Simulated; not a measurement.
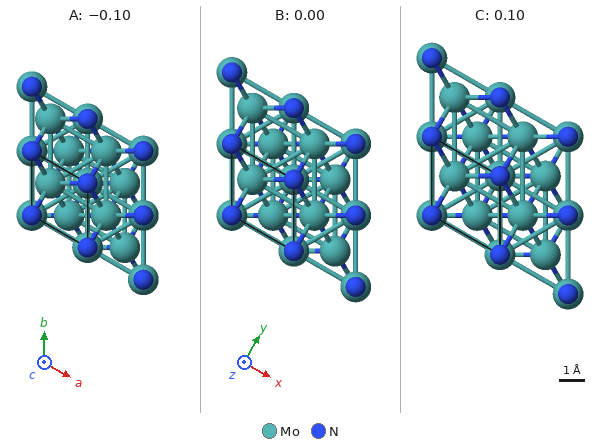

A scan of a crystal of Mo2N (R-3m): the cell is strained equally along x and y, with the atoms kept at their fractional coordinates. x, y and z are the Cartesian axes of the input. Style: ball-and-stick. Shown: the conventional cell (3 times the calculation's cell), repeated 2 × 2 × 1 with one cell outlined, along the c axis. Lengths and directions refer to the drawn axes.

Method: DFT r2SCAN, scalar-relativistic, plane waves, PAW. (plane-wave cutoff 500 eV; k-point mesh 18 × 18 × 18; occupations gaussian; smearing width 0.15 eV; no spin polarisation). Energies (free energies at the smearing named) are counted from the relaxed crystal.

> Rank the frames from lowest to highest energy.

Lowest first: B (the strain 0.00, 0 meV/atom), C (the strain 0.10, 417 meV/atom), A (the strain −0.10, 736 meV/atom). Over the whole scan: of the computed points the lowest is at the strain 0.00, 0 meV/atom. The distortion keeps the space group R-3m. At the strain −0.10 the cell of the drawing goes a 2.881 → 2.593 Å, b 2.881 → 2.593 Å.

Timing: 6 of the runs behind this (r2SCAN single point; inputs of 3 atoms) took 41 to 54 s of wall time each (median 46 s), on one thread of Intel Xeon Platinum 8488C (Sapphire Rapids). The hosts were shared, and the program was a development build.
